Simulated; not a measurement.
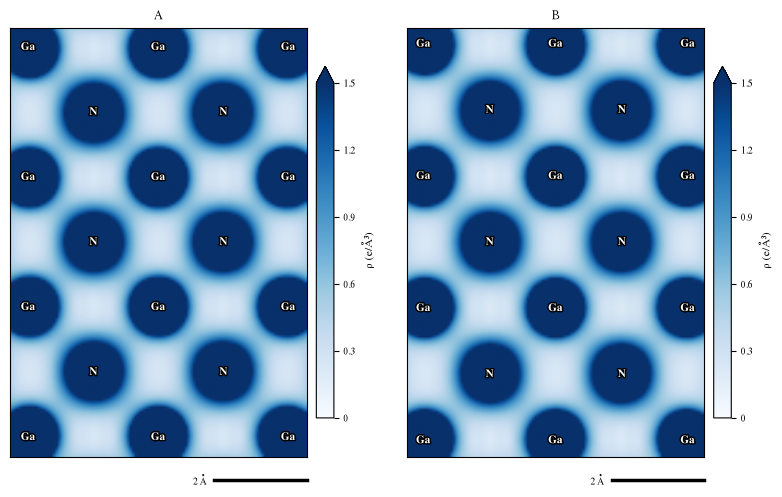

GaN. The valence pseudo-density of two cells that differ in size, on the (011) plane of each (indices in the axes of the calculation cell), at one length scale and on one colour scale; one has 7.8 and the other 8.2 Å³ an atom.

Level of theory: DFT, PBE, PAW with the program's default frozen-core files, scalar-relativistic.

The density is the valence pseudo-density of a PAW calculation; it isn't the true density close to the nuclei.

The larger cell:

```yaml
crystal:
  lattice:
    - [0.00000, 2.01872, 2.01872]
    - [2.01872, 0.00000, 2.01872]
    - [2.01872, 2.01872, 0.00000]
  atoms:
    - { symbol: Ga, position: [0.50000, 0.50000, 0.50000] }
    - { symbol: N, position: [0.00000, 0.00000, 0.00000] }
```

The smaller cell: a = 2.808 Å, b = 2.808 Å, c = 2.808 Å, α = 60.00°, β = 60.00°, γ = 60.00°.

Which is the denser cell? Describe the effect of the change.

Panel A is the smaller cell, by 5 % in volume. From the larger cell to the smaller, the shortest Ga–N contact goes from 2.02 to 1.99 Å, and the density at its midpoint from 0.62 to 0.67 e/Å³; the pressure goes from 51 to 74 GPa; the Kohn–Sham gap goes from 1.6 eV to 2.0 eV.

Cost: of two timed runs behind this (inputs of 2 atoms), the shorter took 3.7 s of wall time and the longer 4.9 s, on one thread of Intel Xeon Platinum 8175M (Skylake/Cascade Lake). Launch command: `dft run input.yaml --threads 1 --pin off --max-ram 3072MiB --backend cpu --events-out ev --progress --plain --runs-dir out`. The hosts were shared, so the times are rough. The program was a development build.
